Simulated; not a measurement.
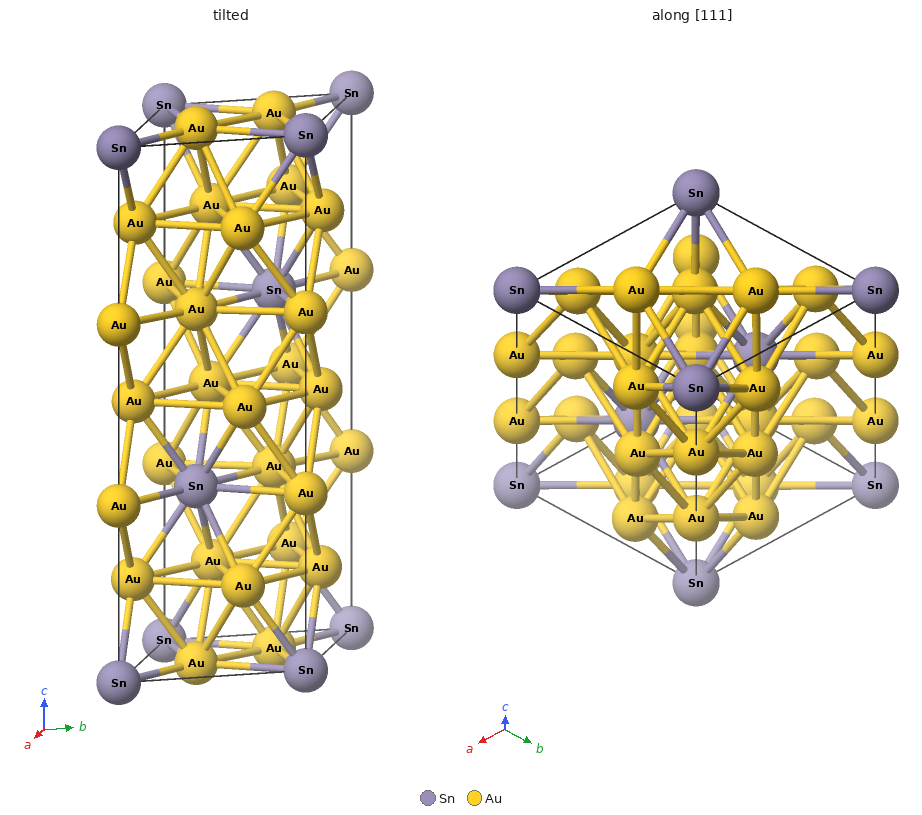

View slightly off an axis and along [111], drawn as a ball-and-stick model. One conventional unit cell is outlined, and atoms on its boundary appear in each equivalent place. Cell: a = 5.092 Å, b = 5.092 Å, c = 14.333 Å, α = 90.00°, β = 90.00°, γ = 120.00°.

What structure is drawn here?

- The stoichiometry is SnAu5.
- The atoms follow space group R32 (No. 155); the Bravais lattice is rhombohedral (trigonal R).
- Cell content 3 Sn, 15 Au; Z = 3.
- The Sn atoms are each bonded to twelve Au in an anticuboctahedral arrangement at about 2.9 Å. Au takes two kinds of site: 6c with nine Au and three Sn in an anticuboctahedral arrangement (about 2.9 Å to Au, 2.9 Å to Sn); 9e with ten Au and two Sn in an anticuboctahedral arrangement (about 2.9 to 3.0 Å to Au, 2.9 Å to Sn).
- The bonds build a three-dimensional framework.

It goes back to a structure as deposited in the Crystallography Open Database. Earlier steps of the study may have refined or changed the cell and positions. It was the input of a calculation with the program.

The PBEsol single point behind this (6 atoms in its input) took 3.1 min (wall time) on one thread of Arm Neoverse V1, with a peak memory of 1 GiB. The command was `dft run input.yaml --threads 1 --pin off --max-ram 2560MiB --backend cpu --events-out ev --progress --plain --runs-dir out`. The host was shared, and the program was a development build.
